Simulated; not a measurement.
System: Sc, space group I4/mmm (No. 139).

Structure:
```
Sc
1.0
    -1.91721    1.91721    1.71760
     1.91721   -1.91721    1.71760
     1.91721    1.91721   -1.71760
Sc
1
Direct
  0.00000 0.00000 0.00000
```

Calculation: plane-wave DFT, non-collinear spins; energies at scaled volumes of the given cell, shape and fractions fixed, counted from the fit's minimum, third-order Birch-Murnaghan fit. Level: PBE, noncollinear.

- k mesh: 10×10×10
- occupations: Fermi–Dirac
- smearing width: 0.025 eV
- potentials: built-in PAW
- wave cutoff: 420 eV
- density cutoff: 1680 eV

What does the calculation give for the energy and pressure against volume? The volume takes the values 23.74, 24.24, 24.75, 25.25, 25.76, 26.26, 26.77 Å³/atom.

A third-order Birch–Murnaghan fit gives V0 = 24.83 Å³/atom, B0 = 51.8 GPa and B′ = 3.0. The energy is 8.18 meV/atom at volume 23.74 Å³/atom and 22.19 meV/atom at 26.77 Å³/atom; the lowest computed point is at volume 24.75 Å³/atom (0.04 meV/atom). The pressure falls from 2.47 GPa at volume 23.74 Å³/atom to −3.47 GPa at 26.77 Å³/atom, and changes sign near 24.83 Å³/atom.

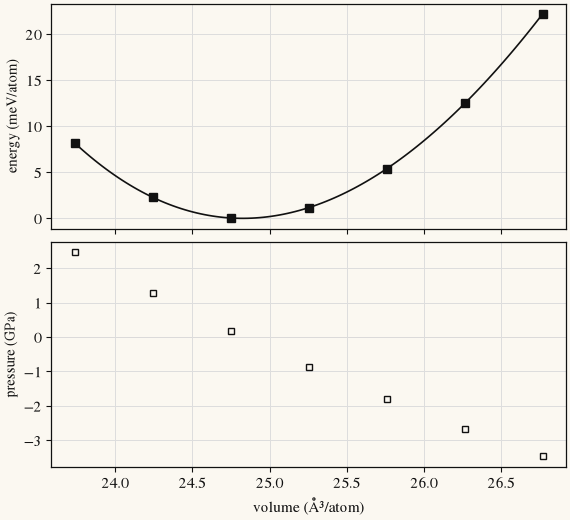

Keep in mind: the program warns: stress scf threshold loose; shape and atomic fractions are frozen while scaling, which makes layered, chain and framework solids too stiff.

Run time: the PBE equation of state behind this took 29 s of wall time on 2 threads of Arm Neoverse V1. The host was shared, so the time is rough. The program was a development build.
